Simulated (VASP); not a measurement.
System LuNiC2 (space group Amm2, No. 38); source of the atomic positions: coordinates from a relaxation with VASP Kohn-Sham DFT of a periodic cell, RPBE, VASP PAW PBE potentials, recommended (VASP 6.6.1).

```cif
data_structure
_symmetry_space_group_name_H-M 'P 1'
_symmetry_Int_Tables_number 1
_cell_length_a 3.5113
_cell_length_b 4.5252
_cell_length_c 6.0186
_cell_angle_alpha 90.000
_cell_angle_beta 90.000
_cell_angle_gamma 90.000
_cell_volume 95.63
loop_
_atom_site_label
_atom_site_type_symbol
_atom_site_fract_x
_atom_site_fract_y
_atom_site_fract_z
_atom_site_occupancy
Lu1 Lu 0.00000 0.50000 0.49959 1
Ni1 Ni 0.50000 0.50000 0.88770 1
C1 C 0.50000 0.34736 0.19886 1
C2 C 0.50000 0.65264 0.19886 1
Lu2 Lu 0.00000 0.00000 0.99959 1
Ni2 Ni 0.50000 0.00000 0.38770 1
C3 C 0.50000 0.84736 0.69886 1
C4 C 0.50000 0.15264 0.69886 1
```

Bonds are taken as C–C below 1.6 Å and C–Ni below 2.2 Å; Lu is left out of the net, as the electropositive filling of the structure. The graph is simplified in the usual way: terminal and isolated atoms are pruned, two-connected atoms become edges.

Derive the underlying net.

The result is a binodal (3,4)-connected, two-periodic (layers) net: C is a 3-connected node; Ni is a 4-connected node, in the ratio 2:1. The layers lie parallel to (100).

```tsv
node	links	point symbol	coordination sequence
C	3	3.7^2	3 6 11 14 17 22 23 30 29 38
Ni	4	3.7^3.8^2	4 6 12 12 20 18 28 24 36 30
```

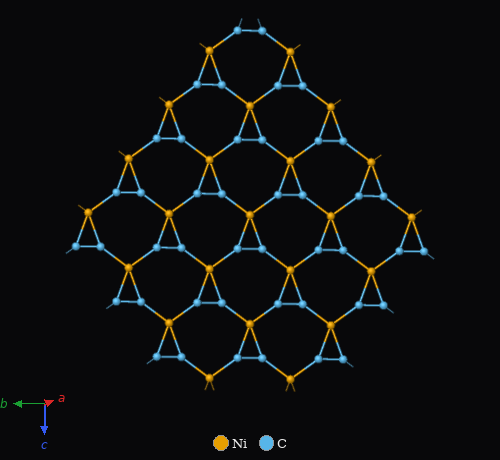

Nodes are coloured by topological kind. One layer is drawn. Edges to nodes outside the piece are drawn as stubs.

The RPBE cell relaxation behind this (4 atoms in its input) needed 23 min of wall time on one MPI rank of Intel Xeon Platinum 8488C (Sapphire Rapids). Launch command: `mpirun -np 1 vasp_std > vasp.out`. The host was shared with other jobs.
